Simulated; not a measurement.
Input file:

```
crystal:
  lattice:
    - [2.49824, 0.0, 0.0]
    - [-1.24912, 2.1635393048, 0.0]
    - [0.0, 0.0, 6.6357]
  atoms:
    - { symbol: "N", position: [0.6666666667, 0.3333333333, 0.25] }
    - { symbol: "N", position: [0.3333333333, 0.6666666667, 0.75] }
    - { symbol: B, position: [0.6666666667, 0.3333333333, 0.75] }
    - { symbol: B, position: [0.3333333333, 0.6666666667, 0.25] }
hamiltonian:
  xc: pbesol
  pseudopotentials: { kind: paw }
  dispersion: d3bj
kpoints:
  mp_grid: { grid: [12, 12, 4] }
scf:
  occupations: { method: fermi_dirac, width: 0.1 }
output:
  forces: true
  stress: true
  write_density: true
  write_potential: true
  elf: true
  volumetric_format: npy
relax:
  f_tol: 0.01
  max_steps: 40
  cell: { stress_tol: 0.05 }
```

Command:

```sh
dft run input.yaml --threads 2 --pin off --max-ram 5632MiB --backend cpu --events-out ev --progress --plain --runs-dir out
```

Below, planes, directions and counts refer to the conventional cell (a = 2.50 Å, b = 2.50 Å, c = 6.42 Å, α = 90.00°, β = 90.00°, γ = 120.00°).

The fields are those of the relaxed geometry.

Space group P6₃/mmc.

Theory: Kohn-Sham DFT of a periodic cell, PBEsol with D3(BJ), built-in PAW.

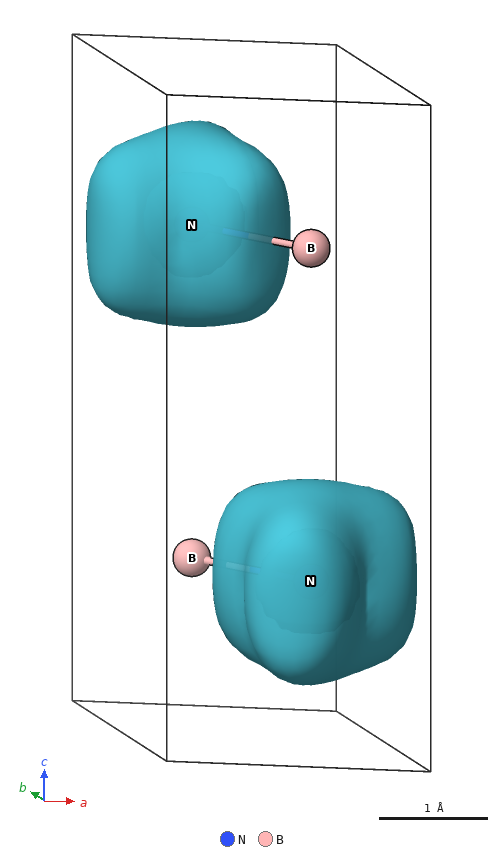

BN. Isosurface of the ELF at 0.7 (cyan), seen slightly off an axis. Only the valence region is drawn (cores and ρ < 0.01 e/Å³ removed). Sticks mark near contacts.

Core electrons are frozen (PAW), and the valence fields are smoothed inside the atomic spheres.

Q: Describe the localisation domains.

A: The surface consists of two regions on N in which the atom's valence shell and bonds are merged, counted in one cell of 4 atoms. Any copies at cell faces, edges or corners count once. Profiles from the grid: B–N (1.44 Å): the ELF peaks at about 0.95 between the atoms: a polar covalent bond.

Q: Does the calculation give a band gap?

A: It is gapped, with a Kohn–Sham gap of 4.1 eV on the k-point mesh (the band edges may lie off the mesh, which would make the gap smaller).

The PBEsol+D3(BJ) cell relaxation behind this (4 atoms in its input) took 12 s of wall time on 2 threads of Intel Xeon at 2.5 GHz (Skylake/Cascade Lake), with a peak memory of 0.35 GiB. The host was shared, so the time is rough. The program was a development build.
